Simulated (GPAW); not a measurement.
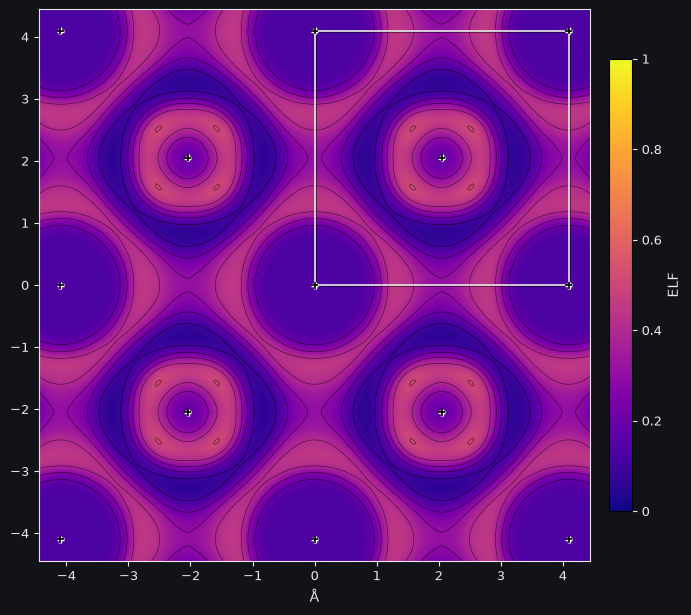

The electron localisation function on a plane through atoms (crosses mark nuclei in the plane).

The calculation used Kohn-Sham DFT of a periodic cell, r2SCAN, GPAW PAW data sets (gpaw-data 1.2.1) (GPAW 26.7.0).

Candidates:
A. ScGa₃, a = 4.09 Å, b = 4.09 Å, c = 4.09 Å, α = 90.00°, β = 90.00°, γ = 90.00°. Space group Pm-3m.
B. CdTe, a = 6.41 Å, b = 6.41 Å, c = 6.41 Å, α = 90.00°, β = 90.00°, γ = 90.00°. Space group F-43m; computed pressure about 3 GPa in this cell.

> Which system is this?

Candidate A: ScGa₃ on the (001) plane of the conventional cell, which holds Ga and Sc. Sc–Ga (2.90 Å): the ELF is about 0.25 at the midpoint; no shared electron pair shows on this line.

Time and hardware: of two timed runs behind this, the shorter took 16 s of wall time and the longer 2.9 min, on one thread of AMD EPYC 7B13 (Zen 3) or Arm Neoverse V1. Shared hosts.
